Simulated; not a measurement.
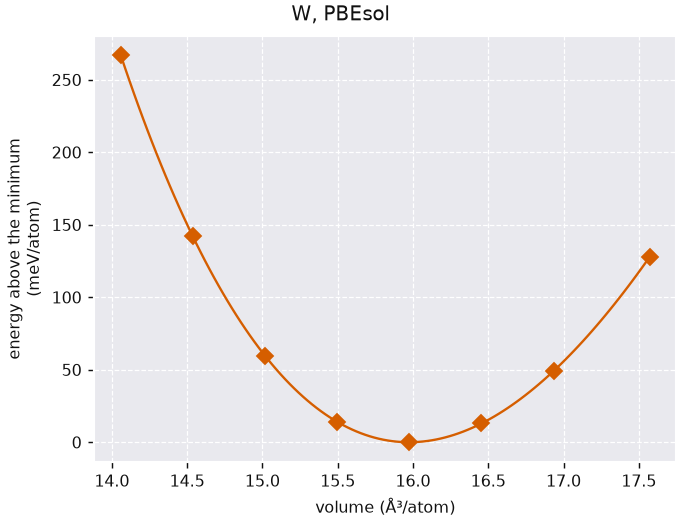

Plotted: energy above the minimum against volume for W, space group Fm-3m (No. 225).

Structure:
```cif
data_structure
_symmetry_space_group_name_H-M 'P 1'
_symmetry_Int_Tables_number 1
_cell_length_a 2.8270
_cell_length_b 2.8270
_cell_length_c 2.8270
_cell_angle_alpha 60.000
_cell_angle_beta 60.000
_cell_angle_gamma 60.000
_cell_volume 15.98
loop_
_atom_site_label
_atom_site_type_symbol
_atom_site_fract_x
_atom_site_fract_y
_atom_site_fract_z
_atom_site_occupancy
W1 W 0.00000 0.00000 0.00000 1
```

How it was computed, with an electronic-structure code: third-order Birch-Murnaghan fit to density functional energies at scaled volumes of the given relaxed cell, shape and atoms relaxed at each volume (as far as symmetry leaves them free); energies count from the fitted minimum; plane waves with PAW datasets, Γ-centred k mesh. Level: PBEsol, no spin polarisation.

| setting | value |
| --- | --- |
| wave cutoff | 420 eV |
| k mesh | 18×18×18 |
| occupations | Gaussian |
| smearing width | 0.1 eV |

From this curve and the settings, what does the calculation give for the pressure at the same points?

The pressure falls from 49.35 GPa at volume 14.059 Å³/atom to −23.69 GPa at 17.574 Å³/atom, and changes sign near 15.98 Å³/atom.

```
volume (Å³/atom)  pressure (GPa)
          14.059           49.35
          14.538           34.32
          15.017           21.17
          15.497            9.72
          15.976            0.00
          16.455           -8.34
          16.934          -15.57
          17.574          -23.69
```

Wall times, where recorded: PBEsol single point (7 runs), 1.4 to 2.1 s each on one thread of Intel Xeon Platinum 8488C (Sapphire Rapids); PBEsol cell relaxation, 9.3 s on one thread of Intel Xeon Platinum 8259CL (Skylake/Cascade Lake). Launch command of the longest: `dft run input.yaml --threads 1 --pin off --max-ram 3072MiB --backend cpu --events-out ev --progress --plain --runs-dir out`. Each time covers all that its run computed. The hosts were shared, so the times are rough. The program was a development build.
